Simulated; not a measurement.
Geometry relaxation, with input and output: Cs2O (part 1 of 2)

System: Cs2O (3 atoms in the cell).
Method: DFT, PBE, PAW with the program's default frozen-core files, scalar-relativistic, no spin polarisation.

The structure derives from a Materials Project entry. Its volume is 0.40 times that of the source entry. It belongs to a series of runs on one base structure; here: shape and atoms relaxed at 0.4 of the volume.

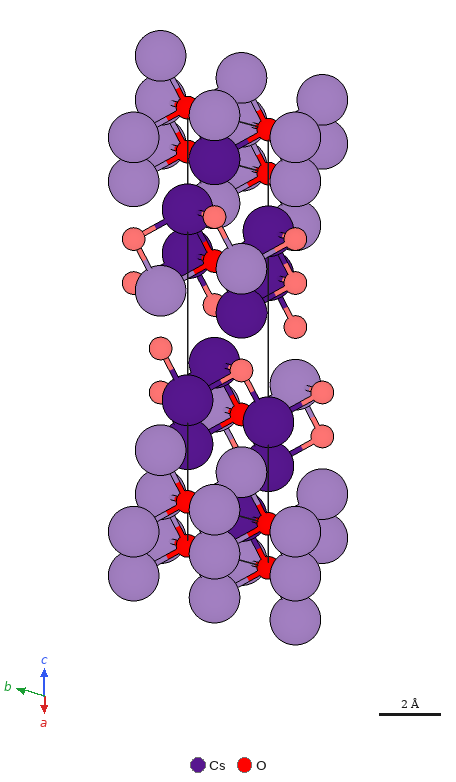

**Figure 1.** The structure as given in the input (ball-and-stick view of the cell 3 times as large as that of the calculation, set on its symmetry axes, seen at an oblique angle; neighbours outside the cell are drawn fainter). An atom can appear more than once, as a periodic image.

### Input file
```yaml
crystal:
  lattice:
    - [1.5465302273, 0.892889643, 4.9351271797]
    - [-1.5465302273, 0.892889643, 4.9351271797]
    - [0.0, -1.7857792861, 4.9351271797]
  atoms:
    - { symbol: Cs, position: [0.25788143, 0.25788143, 0.25788143] }
    - { symbol: Cs, position: [0.74211857, 0.74211857, 0.74211857] }
    - { symbol: O, position: [0.0, 0.0, 0.0] }
kpoints:
  mp_grid: { grid: [8, 8, 8] }
scf:
  occupations: { method: fermi_dirac, width: 0.03 }
hamiltonian:
  xc: pbe
  pseudopotentials: { kind: paw }
output:
  forces: true
  stress: true
relax:
  f_tol: 0.01
  max_steps: 30
  cell: { stress_tol: 0.77, fix: [volume] }
```

Hardware: 1 thread of Intel Xeon @ 2.50GHz (Skylake/Cascade Lake), 64 GiB of memory available, shared host.

Launched with:
```bash
dft run input.yaml --threads 1 --pin off --max-ram 3072MiB --backend cpu --events-out ev --progress --plain --runs-dir out
```

### Output
```
basis.fft_grid_basis auto: the FFT boxes are laid along the combinations [[1, 0, -1], [0, 1, -1], [0, 0, 1]] of the cell's own vectors, 3.093, 3.093 and 5.248 Å long. The dense box has 24×24×36 points. Along the cell's own vectors, as sized, it would have 36×36×36, 2.25 times as many. Of the 12 symmetry operations that the crystal satisfies within crystal.symmetry.tolerance (time reversal apart; of a slab, those that keep its plane) the dense box along the cell's own vectors carries 12, and the one as laid loses 8 of those. basis.fft_grid_basis: typed keeps the cell's own vectors: state it where this run's energies or levels are differenced outside the engine with another run's, or held beside a run that keeps those vectors.
Engine: dft, x86_64-unknown-linux-gnu
Pseudopotentials: kind: paw
Pseudopotential: Cs, paw, valence charge 9, recommended cutoff 420 eV (normal), Cs.paw
Pseudopotential: O, paw, valence charge 6, recommended cutoff 420 eV (normal), O.paw
Functional definition: PBE
  parameter kappa = 0.804
  parameter beta = 0.06672455060314922
  exchange = pbe_x(kappa = kappa, mu = beta*pi^2/3)
  correlation = pbe_c(beta = beta)
Crystal: 3 atoms, lattice volume = 40.889 Å³
Basis set: ecut = 420 eV, 809 PW (Γ), FFT grids on a1−a3, a2−a3, a3, exchange–correlation on 48×48×72 points (8 copies of the dense FFT grid, shifted against one another)
Bands: 16, of which v1, the nominal top of the filled ones, is band 12 counted from 1 (11 counted from 0)
Symmetry: 12 space group operations
Space group: R-3m (ITA 166), of the structure as read, at distance tolerance 3.4e-5 Å
k-points: 65 of 512
Non-local potential: Cs, projectors of the file, l = 0: 3, l = 1: 2, l = 2: 2, l = 3: 2
Non-local potential: O, projectors of the file, l = 0: 2, l = 1: 2, l = 2: 1
PAW form: soft (Blöchl's): semilocal exchange-correlation on the pseudo side does not see the compensation charge
PAW one-centre angular grid: Cs, 194 points (default); XC on 64 Gauss nodes
PAW one-centre angular grid: O, 110 points (default); XC on 64 Gauss nodes
Initial density: superposition of atomic densities (neutral atoms: chi_scale 0, normalization atom), corrected by the library's trained network
Initial wavefunctions: pseudopotential atomic-orbital guess
Functional: x = pbe(κ = 0.804, μ = 0.2195149727645171), c = pbe(β = 0.06672455060314922)
SCF iter   1: F=—  HF=-11895.715838 eV  |F-HF|=—  |Δ(HF+E_count)|=         —  Δρ=7.62e-2  dr2=5.10e0  ethr=1.77e-3  ⟨swp⟩=5.8  Hψ=6052  notcnv=0
preconditioner: auto → Kerker (q_TF=auto, 2.496 Å⁻¹)  [metal: Δε(μ)=0.033 eV  Ē_g=15.215 eV  σ=0.030 eV  W_gap=0.26  n_scr=14 (ndim 8)  ℏωp=28.4 eV  f_vac=0.000  D(μ)=1.70/eV (n_scr^D=16)]
SCF iter   2: F=—  HF=-11895.126607 eV  |F-HF|=—  |Δ(HF+E_count)|=   5.89e-1  Δρ=3.49e-2  dr2=1.45e0  ethr=1.77e-3  ⟨swp⟩=2.4  Hψ=2228  notcnv=0  defer=1
SCF iter   3: F=—  HF=-11894.853131 eV  |F-HF|=—  |Δ(HF+E_count)|=   2.73e-1  Δρ=1.06e-2  dr2=1.30e-1  ethr=1.77e-3  ⟨swp⟩=2.1  Hψ=1736  notcnv=0  defer=1
SCF iter   4: F=—  HF=-11894.826607 eV  |F-HF|=—  |Δ(HF+E_count)|=   2.65e-2  Δρ=1.92e-3  dr2=1.48e-3  ethr=5.41e-4  ⟨swp⟩=2.7  Hψ=2171  notcnv=0
SCF iter   5: F=—  HF=-11894.826832 eV  |F-HF|=—  |Δ(HF+E_count)|=   2.25e-4  Δρ=4.18e-4  dr2=8.17e-5  ethr=6.16e-6  ⟨swp⟩=2.2  Hψ=1789  notcnv=0
SCF iter   6: F=—  HF=-11894.826841 eV  |F-HF|=—  |Δ(HF+E_count)|=   9.49e-6  Δρ=1.06e-4  dr2=4.74e-6  ethr=3.41e-7  ⟨swp⟩=2.3  Hψ=1650  notcnv=0
SCF iter   7: F=—  HF=-11894.826843 eV  |F-HF|=—  |Δ(HF+E_count)|=   1.55e-6  Δρ=2.36e-5  dr2=2.70e-7  ethr=1.98e-8  ⟨swp⟩=2.2  Hψ=1667  notcnv=0
SCF iter   8: F=-11894.826843 eV  HF=-11894.826843 eV  |F-HF|=1.25e-9  |Δ(HF+E_count)|=   1.18e-8  Δρ=3.51e-6  dr2=3.94e-9  ethr=4.17e-10  ⟨swp⟩=4.8  Hψ=3751  notcnv=0
SCF 1 converged in 8 iterations: F = -11894.826843 eV  dr2 = 3.94e-9
  greatest PAW one-centre occupation: 0.933 electrons in one spin orbital (limit 2), on the Cs atom at site 1 (counted from 0), in its partial waves of l = 0
relax step   1: F+E_penalty+E_count = -11894.82684297 eV  Δ(F+E_penalty+E_count) = +0.000e0 eV  max|allowed force component| = 1.130e1 eV/Å  Δτ_max = 0.0000 Å  P = +170.162 GPa  Ω = 40.889 Å³  fix = [volume]  reactions: volume +170.162 GPa  (8 SCF iters, dr2 threshold 1.00e-7 eV, accepted)
Basis set: ecut = 420 eV, 803 PW (Γ), FFT grids on a1−a3, a2−a3, a3, exchange–correlation on 48×48×72 points (8 copies of the dense FFT grid, shifted against one another)
Initial density: handed on by an earlier stage of this run
Initial wavefunctions: those handed on with the density
SCF iter   1: F=—  HF=-11898.053668 eV  |F-HF|=—  |Δ(HF+E_count)|=         —  Δρ=5.75e-2  dr2=2.50e0  ethr=3.10e-3  ⟨swp⟩=6.4  Hψ=6413  notcnv=0
preconditioner: auto → Kerker (q_TF=auto, 2.496 Å⁻¹)  [metal: Δε(μ)=0.049 eV  Ē_g=15.080 eV  σ=0.030 eV  W_gap=0.38  n_scr=14 (ndim 8)  ℏωp=28.4 eV  f_vac=0.000  D(μ)=1.36/eV (n_scr^D=8)]
SCF iter   2: F=—  HF=-11897.738715 eV  |F-HF|=—  |Δ(HF+E_count)|=   3.15e-1  Δρ=2.58e-2  dr2=7.50e-1  ethr=3.10e-3  ⟨swp⟩=2.1  Hψ=1849  notcnv=0
preconditioner: auto → none  [insulator: Δε(μ)=0.121 eV  Ē_g=15.200 eV  σ=0.030 eV  W_gap=0.74  n_scr=14 (ndim 8)  ℏωp=28.4 eV  f_vac=0.000  D(μ)=0.87/eV (n_scr^D=2)  ε∞_Penn≈4.5]
SCF iter   3: F=—  HF=-11897.608152 eV  |F-HF|=—  |Δ(HF+E_count)|=   1.31e-1  Δρ=8.91e-3  dr2=7.78e-2  ethr=3.10e-3  ⟨swp⟩=2.4  Hψ=1881  notcnv=0
SCF iter   4: F=—  HF=-11897.582932 eV  |F-HF|=—  |Δ(HF+E_count)|=   2.52e-2  Δρ=1.37e-3  dr2=4.82e-4  ethr=3.24e-4  ⟨swp⟩=2.3  Hψ=2271  notcnv=0
SCF iter   5: F=—  HF=-11897.582790 eV  |F-HF|=—  |Δ(HF+E_count)|=   1.42e-4  Δρ=2.64e-4  dr2=1.83e-5  ethr=2.01e-6  ⟨swp⟩=2.0  Hψ=1731  notcnv=0
SCF iter   6: F=—  HF=-11897.582785 eV  |F-HF|=—  |Δ(HF+E_count)|=   5.61e-6  Δρ=4.42e-5  dr2=7.57e-7  ethr=7.61e-8  ⟨swp⟩=2.5  Hψ=1830  notcnv=0
SCF iter   7: F=-11897.582785 eV  HF=-11897.582785 eV  |F-HF|=1.16e-9  |Δ(HF+E_count)|=   3.69e-8  Δρ=4.97e-6  dr2=6.87e-9  ethr=1.25e-9  ⟨swp⟩=4.4  Hψ=3621  notcnv=0
SCF 2 converged in 7 iterations: F = -11897.582785 eV  dr2 = 6.87e-9
relax step   2: F+E_penalty+E_count = -11897.58278465 eV  Δ(F+E_penalty+E_count) = -2.756e0 eV  max|allowed force component| = 2.406e0 eV/Å  Δτ_max = 0.1970 Å  P = +150.851 GPa  Ω = 40.889 Å³  energy of the carried Pulay correction = -2.577e-17 eV  fix = [volume]  reactions: volume +150.851 GPa  (7 SCF iters, dr2 threshold 3.00e-7 eV, accepted)
Basis set: ecut = 420 eV, 791 PW (Γ), FFT grids on a1−a3, a2−a3, a3, exchange–correlation on 48×48×72 points (8 copies of the dense FFT grid, shifted against one another)
SCF iter   1: F=—  HF=-11898.195413 eV  |F-HF|=—  |Δ(HF+E_count)|=         —  Δρ=3.32e-2  dr2=8.48e-1  ethr=3.10e-3  ⟨swp⟩=6.4  Hψ=5914  notcnv=0
preconditioner: auto → Kerker (q_TF=auto, 2.496 Å⁻¹)  [metal: Δε(μ)=0.038 eV  Ē_g=15.143 eV  σ=0.030 eV  W_gap=0.30  n_scr=10 (ndim 8)  ℏωp=28.4 eV  f_vac=0.000  D(μ)=0.86/eV (n_scr^D=2)]
SCF iter   2: F=—  HF=-11898.079120 eV  |F-HF|=—  |Δ(HF+E_count)|=   1.16e-1  Δρ=1.24e-2  dr2=1.09e-1  ethr=3.10e-3  ⟨swp⟩=2.1  Hψ=1956  notcnv=0
SCF iter   3: F=—  HF=-11898.058466 eV  |F-HF|=—  |Δ(HF+E_count)|=   2.07e-2  Δρ=5.62e-3  dr2=5.37e-2  ethr=4.54e-4  ⟨swp⟩=2.7  Hψ=1923  notcnv=0
SCF iter   4: F=—  HF=-11898.044889 eV  |F-HF|=—  |Δ(HF+E_count)|=   1.36e-2  Δρ=1.74e-3  dr2=1.98e-3  ethr=2.24e-4  ⟨swp⟩=2.2  Hψ=1827  notcnv=0
SCF iter   5: F=—  HF=-11898.044739 eV  |F-HF|=—  |Δ(HF+E_count)|=   1.50e-4  Δρ=7.71e-4  dr2=2.42e-4  ethr=8.26e-6  ⟨swp⟩=2.0  Hψ=1687  notcnv=0
SCF iter   6: F=—  HF=-11898.044693 eV  |F-HF|=—  |Δ(HF+E_count)|=   4.64e-5  Δρ=1.58e-4  dr2=1.20e-5  ethr=1.01e-6  ⟨swp⟩=2.0  Hψ=1302  notcnv=0
SCF iter   7: F=—  HF=-11898.044692 eV  |F-HF|=—  |Δ(HF+E_count)|=   3.95e-7  Δρ=2.77e-5  dr2=4.17e-7  ethr=5.01e-8  ⟨swp⟩=2.1  Hψ=1442  notcnv=0
SCF iter   8: F=-11898.044692 eV  HF=-11898.044692 eV  |F-HF|=3.98e-10  |Δ(HF+E_count)|=   8.22e-9  Δρ=2.64e-6  dr2=2.98e-9  ethr=1.25e-9  ⟨swp⟩=4.4  Hψ=3623  notcnv=0
SCF 3 converged in 8 iterations: F = -11898.044692 eV  dr2 = 2.98e-9
  greatest PAW one-centre occupation: 0.932 electrons in one spin orbital (limit 2), on the Cs atom at site 1 (counted from 0), in its partial waves of l = 0
relax step   3: F+E_penalty+E_count = -11898.04469221 eV  Δ(F+E_penalty+E_count) = -4.619e-1 eV  max|allowed force component| = 8.016e-1 eV/Å  Δτ_max = 0.0787 Å  P = +146.560 GPa  Ω = 40.889 Å³  energy of the carried Pulay correction = +2.061e-16 eV  fix = [volume]  reactions: volume +146.560 GPa  (8 SCF iters, dr2 threshold 3.00e-7 eV, accepted)
iter 1 solved again at ethr=3.75e-4 eV; its pass at ethr=3.10e-3 eV (dr2=8.99e-2 eV) is discarded
SCF iter   1: F=—  HF=-11898.352837 eV  |F-HF|=—  |Δ(HF+E_count)|=         —  Δρ=1.24e-2  dr2=8.80e-2  ethr=3.75e-4  ⟨swp⟩=1.0  Hψ=7392  notcnv=0
preconditioner: auto → Kerker (q_TF=auto, 2.496 Å⁻¹)  [metal: Δε(μ)=0.051 eV  Ē_g=15.239 eV  σ=0.030 eV  W_gap=0.40  n_scr=10 (ndim 8)  ℏωp=28.4 eV  f_vac=0.001  D(μ)=0.38/eV (n_scr^D=2)]
SCF iter   2: F=—  HF=-11898.339525 eV  |F-HF|=—  |Δ(HF+E_count)|=   1.33e-2  Δρ=4.37e-3  dr2=1.19e-2  ethr=3.67e-4  ⟨swp⟩=2.0  Hψ=1468  notcnv=0
SCF iter   3: F=—  HF=-11898.337332 eV  |F-HF|=—  |Δ(HF+E_count)|=   2.19e-3  Δρ=2.17e-3  dr2=4.88e-3  ethr=4.94e-5  ⟨swp⟩=2.5  Hψ=1837  notcnv=0
SCF iter   4: F=—  HF=-11898.336139 eV  |F-HF|=—  |Δ(HF+E_count)|=   1.19e-3  Δρ=5.14e-4  dr2=1.66e-4  ethr=2.03e-5  ⟨swp⟩=2.1  Hψ=1735  notcnv=0
SCF iter   5: F=—  HF=-11898.336115 eV  |F-HF|=—  |Δ(HF+E_count)|=   2.39e-5  Δρ=1.07e-4  dr2=2.65e-6  ethr=6.93e-7  ⟨swp⟩=2.3  Hψ=1714  notcnv=0
SCF iter   6: F=-11898.336118 eV  HF=-11898.336117 eV  |F-HF|=1.30e-7  |Δ(HF+E_count)|=   2.47e-6  Δρ=2.45e-5  dr2=2.37e-7  ethr=1.25e-9  ⟨swp⟩=5.0  Hψ=4217  notcnv=0
SCF 4 converged in 6 iterations: F = -11898.336118 eV  dr2 = 2.37e-7
relax step   4: F+E_penalty+E_count = -11898.33611758 eV  Δ(F+E_penalty+E_count) = -2.914e-1 eV  max|allowed force component| = 1.111e0 eV/Å  Δτ_max = 0.0143 Å  P = +141.827 GPa  Ω = 40.889 Å³  energy of the carried Pulay correction = -2.577e-17 eV  fix = [volume]  reactions: volume +141.827 GPa  (6 SCF iters, dr2 threshold 3.00e-7 eV, accepted)
Basis set: ecut = 420 eV, 793 PW (Γ), FFT grids on a1−a3, a2−a3, a3, exchange–correlation on 48×48×72 points (8 copies of the dense FFT grid, shifted against one another)
iter 1 solved again at ethr=4.64e-5 eV; its pass at ethr=3.10e-3 eV (dr2=1.11e-2 eV) is discarded
SCF iter   1: F=—  HF=-11898.482186 eV  |F-HF|=—  |Δ(HF+E_count)|=         —  Δρ=6.25e-3  dr2=1.12e-2  ethr=4.64e-5  ⟨swp⟩=2.2  Hψ=8037  notcnv=0
preconditioner: auto → none  [metal: Δε(μ)=0.054 eV  Ē_g=15.284 eV  σ=0.030 eV  W_gap=0.39  n_scr=4 (ndim 8)  ℏωp=28.4 eV  f_vac=0.000  D(μ)=0.47/eV (n_scr^D=2)]
SCF iter   2: F=—  HF=-11898.479397 eV  |F-HF|=—  |Δ(HF+E_count)|=   2.79e-3  Δρ=2.34e-3  dr2=1.22e-3  ethr=4.64e-5  ⟨swp⟩=2.5  Hψ=1863  notcnv=0
SCF iter   3: F=—  HF=-11898.479445 eV  |F-HF|=—  |Δ(HF+E_count)|=   4.79e-5  Δρ=5.77e-4  dr2=2.57e-4  ethr=5.08e-6  ⟨swp⟩=2.2  Hψ=1666  notcnv=0
SCF iter   4: F=—  HF=-11898.479487 eV  |F-HF|=—  |Δ(HF+E_count)|=   4.24e-5  Δρ=3.00e-4  dr2=2.34e-5  ethr=1.07e-6  ⟨swp⟩=2.0  Hψ=1566  notcnv=0
SCF iter   5: F=—  HF=-11898.479493 eV  |F-HF|=—  |Δ(HF+E_count)|=   5.71e-6  Δρ=8.36e-5  dr2=1.20e-6  ethr=9.74e-8  ⟨swp⟩=2.4  Hψ=1704  notcnv=0
SCF iter   6: F=-11898.479494 eV  HF=-11898.479494 eV  |F-HF|=1.55e-8  |Δ(HF+E_count)|=   7.77e-7  Δρ=1.01e-5  dr2=1.38e-8  ethr=1.25e-9  ⟨swp⟩=4.5  Hψ=3712  notcnv=0
SCF 5 converged in 6 iterations: F = -11898.479494 eV  dr2 = 1.38e-8
relax step   5: F+E_penalty+E_count = -11898.47949361 eV  Δ(F+E_penalty+E_count) = -1.434e-1 eV  max|allowed force component| = 4.141e-2 eV/Å  Δτ_max = 0.0130 Å  P = +138.619 GPa  Ω = 40.889 Å³  energy of the carried Pulay correction = -8.589e-18 eV  fix = [volume]  reactions: volume +138.619 GPa  (6 SCF iters, dr2 threshold 3.00e-7 eV, accepted)
iter 1 solved again at ethr=3.92e-8 eV; its pass at ethr=3.10e-3 eV (dr2=9.40e-6 eV) is discarded
SCF iter   1: F=—  HF=-11898.479603 eV  |F-HF|=—  |Δ(HF+E_count)|=         —  Δρ=1.72e-4  dr2=1.48e-5  ethr=3.92e-8  ⟨swp⟩=2.9  Hψ=7144  notcnv=0
preconditioner: auto → none  [insulator: Δε(μ)=0.086 eV  Ē_g=15.292 eV  σ=0.030 eV  W_gap=0.59  n_scr=4 (ndim 8)  ℏωp=28.4 eV  f_vac=0.000  D(μ)=0.37/eV (n_scr^D=2)  ε∞_Penn≈4.5]
SCF iter   2: F=—  HF=-11898.479672 eV  |F-HF|=—  |Δ(HF+E_count)|=   6.87e-5  Δρ=7.44e-5  dr2=2.75e-6  ethr=3.92e-8  ⟨swp⟩=2.0  Hψ=1611  notcnv=0
SCF iter   3: F=—  HF=-11898.479672 eV  |F-HF|=—  |Δ(HF+E_count)|=   4.62e-7  Δρ=3.30e-5  dr2=5.17e-7  ethr=1.15e-8  ⟨swp⟩=2.0  Hψ=1555  notcnv=0
iter 4 did not close the SCF: its close was put off for the readings that it lacked (scf_convergence_deferred on its scf_iter line)
SCF iter   4: F=-11898.479672 eV  HF=-11898.479672 eV  |F-HF|=7.58e-9  |Δ(HF+E_count)|=   5.26e-8  Δρ=9.47e-6  dr2=1.29e-8  ethr=2.15e-9  ⟨swp⟩=2.5  Hψ=1725  notcnv=0
iter 5 did not close the SCF: its close was put off for the readings that it lacked (scf_convergence_deferred on its scf_iter line)
SCF iter   5: F=-11898.479672 eV  HF=-11898.479672 eV  |F-HF|=4.37e-11  |Δ(HF+E_count)|=   8.82e-9  Δρ=1.21e-6  dr2=2.87e-10  ethr=5.38e-11  ⟨swp⟩=2.5  Hψ=1805  notcnv=0
SCF iter   6: F=-11898.479672 eV  HF=-11898.479672 eV  |F-HF|=1.82e-12  |Δ(HF+E_count)|=  1.18e-10  Δρ=1.59e-7  dr2=4.59e-12  ethr=1.19e-12  ⟨swp⟩=1.3  Hψ=2978  notcnv=0
SCF 6 converged in 6 iterations: F = -11898.479672 eV  dr2 = 4.59e-12
relax step   6: F+E_penalty+E_count = -11898.47967156 eV  Δ(F+E_penalty+E_count) = -1.780e-4 eV  max|allowed force component| = 1.674e-4 eV/Å  Δτ_max = 0.0006 Å  P = +138.677 GPa  Ω = 40.889 Å³  energy of the carried Pulay correction = -8.589e-18 eV  fix = [volume]  reactions: volume +138.677 GPa  (6 SCF iters, dr2 threshold 1.07e-7 eV, accepted)
Basis set: ecut = 420 eV, 793 PW (Γ), FFT grids on a1−a3, a2−a3, a3, exchange–correlation on 40×40×80 points (8 copies of the dense FFT grid, shifted against one another)
Initial wavefunctions: pseudopotential atomic-orbital guess (no wavefunctions were taken with the density)
iter 1 solved again at ethr=6.46e-7 eV; its pass at ethr=3.10e-3 eV (dr2=1.55e-4 eV) is discarded
SCF iter   1: F=—  HF=-11898.498156 eV  |F-HF|=—  |Δ(HF+E_count)|=         —  Δρ=1.28e-3  dr2=1.13e-4  ethr=6.46e-7  ⟨swp⟩=2.8  Hψ=8901  notcnv=0
preconditioner: auto → none  [insulator: Δε(μ)=0.087 eV  Ē_g=15.292 eV  σ=0.030 eV  W_gap=0.60  n_scr=4 (ndim 8)  ℏωp=28.4 eV  f_vac=0.001  D(μ)=0.37/eV (n_scr^D=2)  ε∞_Penn≈4.5]
SCF iter   2: F=—  HF=-11898.498293 eV  |F-HF|=—  |Δ(HF+E_count)|=   1.37e-4  Δρ=5.85e-4  dr2=1.71e-5  ethr=4.69e-7  ⟨swp⟩=2.0  Hψ=1317  notcnv=0
SCF iter   3: F=—  HF=-11898.498333 eV  |F-HF|=—  |Δ(HF+E_count)|=   3.99e-5  Δρ=1.20e-4  dr2=1.33e-6  ethr=7.13e-8  ⟨swp⟩=2.0  Hψ=1665  notcnv=0
SCF iter   4: F=—  HF=-11898.498335 eV  |F-HF|=—  |Δ(HF+E_count)|=   2.66e-6  Δρ=2.01e-5  dr2=4.45e-7  ethr=5.53e-9  ⟨swp⟩=2.0  Hψ=1691  notcnv=0
SCF iter   5: F=—  HF=-11898.498335 eV  |F-HF|=—  |Δ(HF+E_count)|=   7.52e-8  Δρ=7.62e-6  dr2=9.74e-9  ethr=1.85e-9  ⟨swp⟩=2.0  Hψ=1538  notcnv=0
SCF iter   6: F=-11898.498335 eV  HF=-11898.498335 eV  |F-HF|=2.35e-10  |Δ(HF+E_count)|=   8.26e-9  Δρ=1.26e-6  dr2=2.23e-10  ethr=2.96e-11  ⟨swp⟩=4.1  Hψ=3568  notcnv=0
SCF 7 converged in 6 iterations: F = -11898.498335 eV  dr2 = 2.23e-10
relax step   7: F+E_penalty+E_count = -11898.49833536 eV  Δ(F+E_penalty+E_count) = -1.866e-2 eV  max|allowed force component| = 5.358e-4 eV/Å  Δτ_max = 0.0000 Å  P = +139.275 GPa  Ω = 40.889 Å³  fix = [volume]  reactions: volume +139.275 GPa  stress off target by 1.01e0 GPa on what of the cell is left free  SCF on the basis re-selected at this cell (its energy is not comparable with the rows above)  (6 SCF iters)
basis re-selected at this cell: Δ(F+E_penalty+E_count) = -1.866e-2 eV, ΔP = +0.598 GPa vs the last step (what re-selecting the basis moved, of the pressure what is left beyond the Pulay correction that the steps carried, after the strain that the cell walked since its last selection, with what the two solves' SCF thresholds leave and, on support functions, any second-order correction that the steps lacked; it is no measure of the basis error at this ecutwfc). The dense FFT grid was sized anew with the basis: this SCF ran on 20×20×40 points, the steps before it on 24×24×36, so part of this shift can come from that change (see relax.cell in the input reference). This SCF's stress stands 1.01e0 GPa from its target on what of the cell is left free (relax.cell.stress_tol is 7.70e-1 GPa) and its largest allowed force component is 5.36e-4 eV/Å (relax.f_tol is 1.00e-2 eV/Å): not within both, so this SCF does not close the relaxation
iter 1 solved again at ethr=7.47e-7 eV; its pass at ethr=3.10e-3 eV (dr2=1.79e-4 eV) is discarded
```

Cost: the run behind this (3 atoms in its input) took 29 s of wall time on one thread of Intel Xeon Platinum 8259CL (Skylake/Cascade Lake). The machine was shared, so the time is rough. The program was a development build.
